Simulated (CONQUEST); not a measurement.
## Run report: O, geometry relaxation (part 1 of 3)

System: O (Fmmm, 8 atoms in the cell).
Method: Kohn-Sham DFT of a periodic cell, RPBE, PseudoDojo NC PBE, no spin polarisation (CONQUEST 1.3).

The structure derives from a Materials Project entry. It belongs to a series of runs on one base structure; here: edges of the box strained at random at fixed volume.

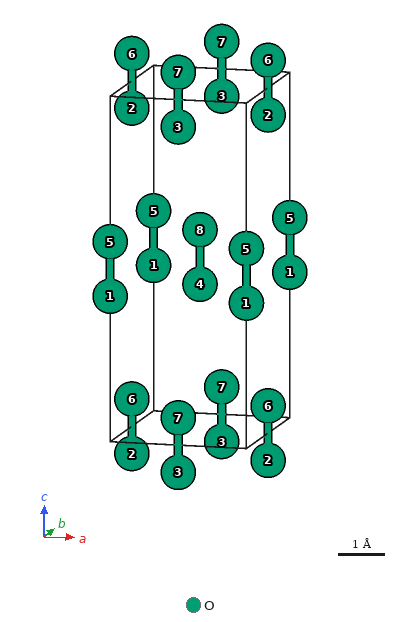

The input geometry (ball-and-stick view of the cell of the calculation, seen slightly off an axis; atoms are numbered from 1 in the order of the input). Near neighbours in the crystal (not all of them lie inside the picture): O has 1 O at 1.22 Å.

Input
```
IO.Title O
IO.Coordinates coords.dat
IO.FractionalAtomicCoords T
IO.Iprint 2
IO.Iprint_init 1
General.NumberOfSpecies 1
General.PseudopotentialType hamann
General.DistanceUnits A
General.FunctionalType 103
General.DifferentFunctional T
AtomMove.TypeOfRun cg
AtomMove.FullStress T
Grid.GridCutoff 100
DM.SolutionMethod diagon
Diag.MPMesh T
Diag.GammaCentred T
Diag.MPMeshX 5
Diag.MPMeshY 4
Diag.MPMeshZ 2
Diag.kT 0.00367493
minE.SCTolerance 1e-7
SC.MaxIters 100
IO.AtomChargeOutput T
AtomMove.NumSteps 30
AtomMove.WriteExtXYZ T
AtomMove.OutputFreq 1
AtomMove.WriteXSF F
IO.Iprint_SC 1
IO.Iprint_DM 1
AtomMove.MaxForceTol 1e-3
AtomMove.CGLineMin safe
%block ChemicalSpeciesLabel
1 16.000 O
%endblock
```

Run on 1 thread of Intel Xeon (Sapphire Rapids), 16 GiB of memory available, shared host.

Launch command:
```bash
OMP_NUM_THREADS=1 Conquest
```

Log
```
Simulation cell dimensions:     3.0925 A  x     3.7093 A  x     7.7171 A

      Atomic coordinates (A )
         Atom         X         Y         Z  Species
            1    0.0000    0.0000    6.1410        1
            2    0.0000    3.5048   13.4326        1
            3    2.9220    0.0000   13.4326        1
            4    2.9220    3.5048    6.1410        1
            5    0.0000    0.0000    8.4423        1
            6    0.0000    3.5048    1.1506        1
            7    2.9220    0.0000    1.1506        1
            8    2.9220    3.5048    8.4423        1

         Monkhorst-Pack mesh:   5 x   4 x   2 gamma-centred
        This calculation includes non-local pseudopotentials,
         with a maximum core radius of      4.91433019

    Job title: O
    Job to be run: CG atomic relaxation

    Ground state search:
      Support functions represented with PAO basis
      1:1 PAO to SF mapping
      Non-spin-polarised electrons
      Solving for the K matrix using diagonalisation
      Using Fermi-Dirac smearing

    Integration grid size:     32 x   32 x   72

    Integration grid spacing:  0.097 A  x 0.116 A  x 0.107 A

    Number of species:  1
    --------------------------------------------------------
    |   #  mass (au)  Charge (e)  SF Rad (A )  NSF  Label  |
    --------------------------------------------------------
    |   1     16.000       6.000        2.782    4  O      |
    --------------------------------------------------------
          SCF tolerance:                 0.00000010
          SCF iterations:               100

    The functional used will be GGA RPBE99

    Minimum blocs/proc is     1152. Maximum blocs/proc is     1152
    set_atom_dens: In set_atomic_density, electrons :      48.000000000000

    Screened ion int: energy:    -107.053917625168 Ha

    cg_run: starting relaxation with safemin line minimisation
    cg_run: Tolerance:   0.0019 Ha/A  Maximum steps:   30
          Harris-Foulkes Energy            :      -131.403855396512938 Ha
          Free Energy (E-TS)               :      -131.410743732578396 Ha
          Harris-Foulkes Energy            :      -131.207028272112296 Ha
          Free Energy (E-TS)               :      -131.214088857649244 Ha
          Harris-Foulkes Energy            :      -131.173351231617318 Ha
          Free Energy (E-TS)               :      -131.180523670416704 Ha
          Harris-Foulkes Energy            :      -131.172914156336276 Ha
          Free Energy (E-TS)               :      -131.180073479821317 Ha
          Harris-Foulkes Energy            :      -131.172866907896179 Ha
          Free Energy (E-TS)               :      -131.180030524185128 Ha
          Harris-Foulkes Energy            :      -131.172867068538721 Ha
          Free Energy (E-TS)               :      -131.180030222388069 Ha
          Harris-Foulkes Energy            :      -131.172867191530742 Ha
          Free Energy (E-TS)               :      -131.180030347916642 Ha
          Harris-Foulkes Energy            :      -131.172867181926108 Ha
          Free Energy (E-TS)               :      -131.180030348210607 Ha
          Harris-Foulkes Energy            :      -131.172866893002322 Ha
          Free Energy (E-TS)               :      -131.180030058916827 Ha
      PulayMixSC: Reached SCF tolerance of  0.25766E-07 after      9 iterations
      | Number of electrons      =        48.000015
      | GS Energy as E-(1/2)TS   =      -131.176448475959575 Ha
      | Free Energy as E-TS      =      -131.180030058916827 Ha
      |* Harris-Foulkes energy   =      -131.172866893002322 Ha
      |* DFT total energy        =      -131.172866892993511 Ha

      force: Forces on atoms (Ha/A )
      force:  Atom   X              Y              Z
      force:     1  -0.0000000000  -0.0000000000  -0.5622943919
      force:     2   0.0000000000  -0.0000000000  -0.5622941397
      force:     3   0.0000000000  -0.0000000000  -0.5622940889
      force:     4   0.0000000000  -0.0000000000  -0.5622940406
      force:     5  -0.0000000000   0.0000000000   0.5622943919
      force:     6  -0.0000000000  -0.0000000000   0.5622941397
      force:     7   0.0000000000  -0.0000000000   0.5622940890
      force:     8   0.0000000000  -0.0000000000   0.5622940406

      force: Maximum force :        0.56229439(Ha/A ) on atom         1 in z direction
      force: Force Residual:        0.56229417 Ha/A
      force: Total stress:          0.46752033     0.00000000     0.00000000 GPa
                             0.00000000     1.97047101     0.00000000
                             0.00000000     0.00000000  -136.77887296
      force: Average pressure:     44.78029387 GPa

      get_E_and_F: Change in energy during last step of electronic optimisation:  0.28892E-06

    GeomOpt - Iter:    0 MaxF:   0.56229439 Ha/A  E:    -131.17286689 Ha dE:     0.00000000 Ha

    cg_run: gamma =   0.00000000

      safemin: seeking bracketing triplet of points

          Harris-Foulkes Energy            :      -131.430301761614942 Ha
          Free Energy (E-TS)               :      -131.437314216305822 Ha
          Harris-Foulkes Energy            :      -131.356356141003033 Ha
          Free Energy (E-TS)               :      -131.363325989729390 Ha
          Harris-Foulkes Energy            :      -131.350703129839502 Ha
          Free Energy (E-TS)               :      -131.357661214573000 Ha
          Harris-Foulkes Energy            :      -131.353050043735806 Ha
          Free Energy (E-TS)               :      -131.359274065351258 Ha
          Harris-Foulkes Energy            :      -131.350716332222873 Ha
          Free Energy (E-TS)               :      -131.357649992684429 Ha
          Harris-Foulkes Energy            :      -131.350615791166831 Ha
          Free Energy (E-TS)               :      -131.357583369449884 Ha
          Harris-Foulkes Energy            :      -131.350615214928609 Ha
          Free Energy (E-TS)               :      -131.357583299229759 Ha
          Harris-Foulkes Energy            :      -131.350614376011407 Ha
          Free Energy (E-TS)               :      -131.357582795630236 Ha
          Harris-Foulkes Energy            :      -131.350613136149434 Ha
          Free Energy (E-TS)               :      -131.357581830552903 Ha
          Harris-Foulkes Energy            :      -131.350613061090286 Ha
          Free Energy (E-TS)               :      -131.357581744107307 Ha
          Harris-Foulkes Energy            :      -131.350613021151105 Ha
          Free Energy (E-TS)               :      -131.357581705684510 Ha
          Harris-Foulkes Energy            :      -131.350613006593107 Ha
          Free Energy (E-TS)               :      -131.357581688183416 Ha
          Harris-Foulkes Energy            :      -131.350613745659075 Ha
          Free Energy (E-TS)               :      -131.357582215871645 Ha
          Harris-Foulkes Energy            :      -131.350613116450774 Ha
          Free Energy (E-TS)               :      -131.357581797566667 Ha
          Harris-Foulkes Energy            :      -131.350612906953501 Ha
          Free Energy (E-TS)               :      -131.357581586528653 Ha
          Harris-Foulkes Energy            :      -131.350613003826282 Ha
          Free Energy (E-TS)               :      -131.357581678558262 Ha
          Harris-Foulkes Energy            :      -131.350613434412850 Ha
          Free Energy (E-TS)               :      -131.357582110956912 Ha
          Harris-Foulkes Energy            :      -131.350613264926551 Ha
          Free Energy (E-TS)               :      -131.357581939823689 Ha
          Harris-Foulkes Energy            :      -131.350613290782206 Ha
          Free Energy (E-TS)               :      -131.357581964811857 Ha
          Harris-Foulkes Energy            :      -131.350612692066989 Ha
          Free Energy (E-TS)               :      -131.357581366276037 Ha
          Harris-Foulkes Energy            :      -131.350613127429739 Ha
          Free Energy (E-TS)               :      -131.357581802087708 Ha
      PulayMixSC: Reached SCF tolerance of  0.39639E-07 after     21 iterations
      | Number of electrons      =        48.000006
      | GS Energy as E-(1/2)TS   =      -131.354097464758723 Ha
      | Free Energy as E-TS      =      -131.357581802087708 Ha
      |* Harris-Foulkes energy   =      -131.350613127429739 Ha
      |* DFT total energy        =      -131.350613127405296 Ha
      get_E_and_F: Change in energy during last step of electronic optimisation: -0.43536E-06
          Harris-Foulkes Energy            :      -131.275739673217572 Ha
          Free Energy (E-TS)               :      -131.283012234567906 Ha
          Harris-Foulkes Energy            :      -131.231792587380284 Ha
          Free Energy (E-TS)               :      -131.239652907399943 Ha
          Harris-Foulkes Energy            :      -131.229018075294050 Ha
          Free Energy (E-TS)               :      -131.237084887362727 Ha
          Harris-Foulkes Energy            :      -131.230595302804858 Ha
          Free Energy (E-TS)               :      -131.238438680036410 Ha
          Harris-Foulkes Energy            :      -131.229056682946975 Ha
          Free Energy (E-TS)               :      -131.237124065775902 Ha
          Harris-Foulkes Energy            :      -131.228956367866459 Ha
          Free Energy (E-TS)               :      -131.237039220343803 Ha
          Harris-Foulkes Energy            :      -131.229058886733327 Ha
          Free Energy (E-TS)               :      -131.237136352889024 Ha
          Harris-Foulkes Energy            :      -131.228956155515760 Ha
          Free Energy (E-TS)               :      -131.237039529875403 Ha
          Harris-Foulkes Energy            :      -131.228954137836723 Ha
          Free Energy (E-TS)               :      -131.237037666549242 Ha
          Harris-Foulkes Energy            :      -131.228955731998610 Ha
          Free Energy (E-TS)               :      -131.237039354848577 Ha
          Harris-Foulkes Energy            :      -131.228955235632611 Ha
          Free Energy (E-TS)               :      -131.237038985794442 Ha
          Harris-Foulkes Energy            :      -131.228954357078578 Ha
          Free Energy (E-TS)               :      -131.237038136762578 Ha
          Harris-Foulkes Energy            :      -131.228954859686269 Ha
          Free Energy (E-TS)               :      -131.237038651226186 Ha
          Harris-Foulkes Energy            :      -131.228954975862450 Ha
          Free Energy (E-TS)               :      -131.237038768235749 Ha
          Harris-Foulkes Energy            :      -131.228958208149862 Ha
          Free Energy (E-TS)               :      -131.237041229676635 Ha
          Harris-Foulkes Energy            :      -131.228954189693667 Ha
          Free Energy (E-TS)               :      -131.237038014118383 Ha
          Harris-Foulkes Energy            :      -131.228954104593612 Ha
          Free Energy (E-TS)               :      -131.237037957270473 Ha
          Harris-Foulkes Energy            :      -131.228954118447689 Ha
          Free Energy (E-TS)               :      -131.237037978462325 Ha
          Harris-Foulkes Energy            :      -131.228954230823376 Ha
          Free Energy (E-TS)               :      -131.237038100370910 Ha
          Harris-Foulkes Energy            :      -131.228954315929229 Ha
          Free Energy (E-TS)               :      -131.237038186846291 Ha
          Harris-Foulkes Energy            :      -131.228954430879583 Ha
          Free Energy (E-TS)               :      -131.237038301654081 Ha
          Harris-Foulkes Energy            :      -131.228954731992104 Ha
          Free Energy (E-TS)               :      -131.237038603457705 Ha
          Harris-Foulkes Energy            :      -131.228954174673532 Ha
          Free Energy (E-TS)               :      -131.237038050601171 Ha
          Harris-Foulkes Energy            :      -131.228954348940647 Ha
          Free Energy (E-TS)               :      -131.237038224578470 Ha
          Harris-Foulkes Energy            :      -131.228954553106718 Ha
          Free Energy (E-TS)               :      -131.237038428852031 Ha
          Harris-Foulkes Energy            :      -131.228954192633296 Ha
          Free Energy (E-TS)               :      -131.237038070473460 Ha
          Harris-Foulkes Energy            :      -131.228953823311770 Ha
          Free Energy (E-TS)               :      -131.237037703190566 Ha
      PulayMixSC: Reached SCF tolerance of  0.77421E-07 after     27 iterations
      | Number of electrons      =        48.000009
      | GS Energy as E-(1/2)TS   =      -131.232995763251154 Ha
      | Free Energy as E-TS      =      -131.237037703190566 Ha
      |* Harris-Foulkes energy   =      -131.228953823311770 Ha
      |* DFT total energy        =      -131.228953823215534 Ha
      get_E_and_F: Change in energy during last step of electronic optimisation:  0.36932E-06

      safemin: Interpolating minimum

          Harris-Foulkes Energy            :      -131.383432560394112 Ha
          Free Energy (E-TS)               :      -131.390343038066050 Ha
          Harris-Foulkes Energy            :      -131.349575153210793 Ha
          Free Energy (E-TS)               :      -131.356525173255449 Ha
          Harris-Foulkes Energy            :      -131.346494483746454 Ha
          Free Energy (E-TS)               :      -131.353448194696341 Ha
          Harris-Foulkes Energy            :      -131.347873269879017 Ha
          Free Energy (E-TS)               :      -131.354533755597771 Ha
          Harris-Foulkes Energy            :      -131.346699133688503 Ha
          Free Energy (E-TS)               :      -131.353571654749004 Ha
          Harris-Foulkes Energy            :      -131.346450684890840 Ha
          Free Energy (E-TS)               :      -131.353398332796985 Ha
          Harris-Foulkes Energy            :      -131.346612139995216 Ha
          Free Energy (E-TS)               :      -131.353538154280443 Ha
          Harris-Foulkes Energy            :      -131.346447606731886 Ha
          Free Energy (E-TS)               :      -131.353396665703144 Ha
          Harris-Foulkes Energy            :      -131.346444709626127 Ha
          Free Energy (E-TS)               :      -131.353393755901266 Ha
          Harris-Foulkes Energy            :      -131.346445279363820 Ha
          Free Energy (E-TS)               :      -131.353394325940457 Ha
          Harris-Foulkes Energy            :      -131.346444794624659 Ha
          Free Energy (E-TS)               :      -131.353393794926120 Ha
          Harris-Foulkes Energy            :      -131.346445937699229 Ha
          Free Energy (E-TS)               :      -131.353394403852548 Ha
          Harris-Foulkes Energy            :      -131.346444668363716 Ha
          Free Energy (E-TS)               :      -131.353393689658247 Ha
          Harris-Foulkes Energy            :      -131.346453472813323 Ha
          Free Energy (E-TS)               :      -131.353401868014913 Ha
          Harris-Foulkes Energy            :      -131.346444505748508 Ha
          Free Energy (E-TS)               :      -131.353393562393620 Ha
          Harris-Foulkes Energy            :      -131.346444573153178 Ha
          Free Energy (E-TS)               :      -131.353393649096461 Ha
          Harris-Foulkes Energy            :      -131.346444869594364 Ha
          Free Energy (E-TS)               :      -131.353393946781097 Ha
          Harris-Foulkes Energy            :      -131.346444384268381 Ha
          Free Energy (E-TS)               :      -131.353393453696526 Ha
          Harris-Foulkes Energy            :      -131.346444269117853 Ha
          Free Energy (E-TS)               :      -131.353393296785327 Ha
          Harris-Foulkes Energy            :      -131.346444457303789 Ha
          Free Energy (E-TS)               :      -131.353393524920648 Ha
          Harris-Foulkes Energy            :      -131.346444107685357 Ha
          Free Energy (E-TS)               :      -131.353393174989407 Ha
          Harris-Foulkes Energy            :      -131.346444208750796 Ha
          Free Energy (E-TS)               :      -131.353393274462150 Ha
          Harris-Foulkes Energy            :      -131.346443963957853 Ha
          Free Energy (E-TS)               :      -131.353393028151856 Ha
          Harris-Foulkes Energy            :      -131.346444512704039 Ha
          Free Energy (E-TS)               :      -131.353393524461694 Ha
          Harris-Foulkes Energy            :      -131.346444357332416 Ha
```

Run time: the RPBE relaxation behind this took 55 s (wall time) on one thread of Intel Xeon Platinum 8488C (Sapphire Rapids). The machine was shared with other jobs.
